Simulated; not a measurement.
CsI (slab)

```yaml
crystal:
  lattice:
    - [4.66602, 0.00000, 0.00000]
    - [0.00000, 6.59874, 0.00000]
    - [0.00000, 0.00000, 21.17610]
  atoms:
    - { symbol: Cs, position: [0.00000, 0.50000, 0.18889] }
    - { symbol: I, position: [0.50000, 0.00000, 0.18889] }
    - { symbol: Cs, position: [0.00000, 0.00000, 0.33583] }
    - { symbol: I, position: [0.50000, 0.50000, 0.33888] }
```

These are results of DFT PBE, scalar-relativistic, plane waves, PAW, not measurements.

In a PAW calculation such maps are meaningful between the atoms, not at the nuclei.

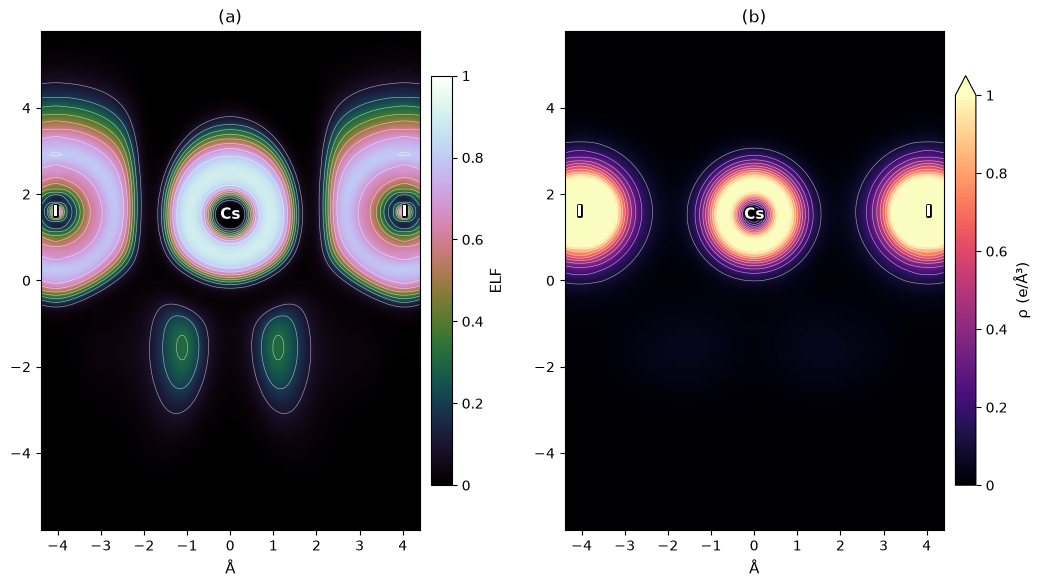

Figure 1. (a) electron localisation function; (b) valence electron density on the (110) plane of the calculation cell, a cut from vacuum to vacuum.

Q: Describe what can be read from this map.

A: Atoms in the plane: Cs and I.
Cs–I (4.04 Å): ρ at the midpoint is about 0.05 e/Å³; the ELF peaks at about 0.80 in the valence shell of I, 1.4 Å from its nucleus, and drops to about 0.05 between the two atoms (a closed-shell, largely ionic contact).
The density dies away to nearly zero in the vacuum.
The features right at Cs lie inside the PAW spheres, where the map follows smoothed inner orbitals and isn't to be read closely.

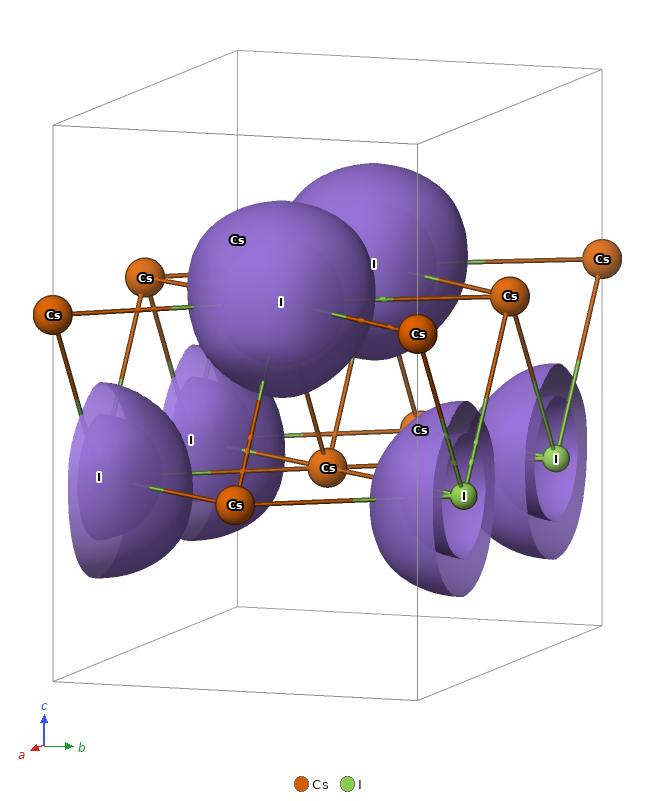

Figure 2. Isosurface of the electron localisation function at 0.7 (purple), seen slightly off an axis. Core shells and regions of very low density are left out. Sticks mark near contacts.

Q: Identify the bonds, lone pairs and shells in this picture.

A: The surface consists of two regions wrapped around I (the valence shell of each), counted in one cell of 4 atoms. Counts are for one cell; the picture repeats the cell along the surface. Profiles from the grid: Cs–I (3.89 Å): the ELF peaks at about 0.80 in the valence shell of I, 1.3 Å from its nucleus, and drops to about 0.05 between the two atoms; an ionic contact with no shared pair. Cs–I (3.94 Å): the ELF peaks at about 0.80 in the valence shell of I, 1.3 Å from its nucleus, and drops to about 0.05 between the two atoms; a closed-shell, largely ionic contact.

Q: Metal or insulator at this level of theory?

A: It is gapped, with a Kohn–Sham gap of 3.4 eV on the k-point mesh (the band edges may lie off the mesh, which would make the gap smaller).

Timing: the PBE single point behind this (4 atoms in its input) took 28 s of wall time on one thread of Arm Neoverse V1, with a peak memory of 0.65 GiB. The command was `dft run input.yaml --threads 1 --pin off --max-ram 3072MiB --backend cpu --events-out ev --progress --plain --runs-dir out`. The host was shared, so the time is rough. The program was a development build.
